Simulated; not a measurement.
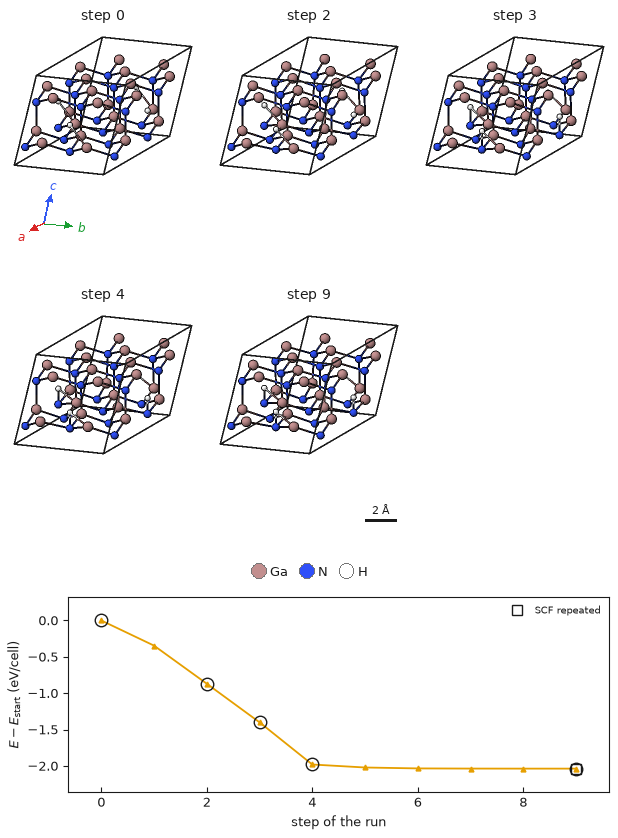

Frames of a relaxation of a defect cell of composition Ga₈HN₈ (cell charge +1), marked on the history of the run. A ball-and-stick model of the larger cell on standard axes (2 times the calculation's cell) (origin shifted), seen slightly off an axis.

Case: H interstitial, charge +1, atoms relaxed.

These are results of an electronic-structure code, DFT PBE, scalar-relativistic, plane waves, PAW, not measurements.

Input
```yaml
crystal:
  lattice:
    - [4.5484769843, 0.0, 4.5484769843]
    - [0.0, -4.5484769843, 4.5484769843]
    - [4.5484769843, -4.5484769843, 0.0]
  atoms:
    - { symbol: Ga, position: [0.0, 0.5, 0.5] }
    - { symbol: Ga, position: [0.0, 0.0, 0.5] }
    - { symbol: Ga, position: [0.5, 0.5, 0.5] }
    - { symbol: Ga, position: [0.5, 0.0, 0.5] }
    - { symbol: Ga, position: [0.0, 0.5, 1.0] }
    - { symbol: Ga, position: [0.0, 0.0, 1.0] }
    - { symbol: Ga, position: [0.5, 0.5, 1.0] }
    - { symbol: Ga, position: [0.5, 0.0, 1.0] }
    - { symbol: "N", position: [0.125, 0.625, 0.125] }
    - { symbol: "N", position: [0.125, 0.125, 0.125] }
    - { symbol: "N", position: [0.625, 0.625, 0.125] }
    - { symbol: "N", position: [0.625, 0.125, 0.125] }
    - { symbol: "N", position: [0.125, 0.625, 0.625] }
    - { symbol: "N", position: [0.125, 0.125, 0.625] }
    - { symbol: "N", position: [0.625, 0.625, 0.625] }
    - { symbol: "N", position: [0.625, 0.125, 0.625] }
    - { symbol: H, position: [0.7510865066, 0.7319080257, 0.7427825528] }
total_charge: 1
basis:
  ecutwfc: 420
  xc_grid: 2
kpoints:
  mp_grid: { grid: [3, 3, 3], shift: [0.0, 0.0, 0.0] }
hamiltonian:
  xc: pbe
scf:
  occupations: { method: gaussian, width: 0.02 }
output:
  forces: true
  stress: false
  eigenvalues: true
  write_density: true
  write_potential: true
  elf: true
  volumetric_format: npy
relax:
  adjacent_minimum: "off"
  f_tol: 0.02
  max_steps: 60
```

Run as
```bash
dft run input.yaml --threads 4 --pin off --max-ram 10240MiB --backend cpu --events-out ev --progress --plain --runs-dir out
```

### Describe the path.

The largest move is that of H17, 0.55 Å roughly along [−1 0 −3]. By element the largest moves are H 0.55 Å, N 0.25 Å, Ga 0.12 Å. The cell doesn't change. Near-neighbour distances that change, for instance: N15–H17 1.843 → 1.046 Å, Ga3–N15 1.970 → 2.248 Å, Ga1–H17 2.161 → 2.068 Å, Ga1–N15 1.970 → 2.023 Å. New near contacts form, among them: N15–H17 (1.84 → 1.05 Å). Among the angles between lasting bonds that change: N11–Ga7–N15 109.5° → 99.2°, Ga1–N15–Ga3 109.5° → 102.4°, Ga1–N14–Ga4 109.5° → 102.7°. After 8 accepted moves (9 points after the start) the energy has fallen by 2.037 eV per cell of the calculation. The largest force component goes from 1.6 to 0.0026 eV/Å. 1 step only repeated the SCF at the same geometry. From step 0 to 2: H17 moves most (0.28 Å), energy −0.870 eV per cell of the calculation. From step 2 to 3: H17 moves most (0.15 Å), energy −0.531 eV per cell of the calculation. From step 3 to 4: H17 moves most (0.19 Å), energy −0.580 eV per cell of the calculation. From step 4 to 9: N15 moves most (0.08 Å), energy −56.7 meV per cell of the calculation.

Limits of the set-up: the periodic images lie only 6.4 Å apart, so the values are limited by the cell's size; the cell is charged, on a uniform background, and energies carry no finite-size correction.

Cost: a run of the PBE relaxation behind this (17 atoms in its input) took 41 s on 4 threads of Intel Xeon 6975P-C (Granite Rapids), with a peak memory of 0.78 GiB. The host was shared, and the program was a development build.
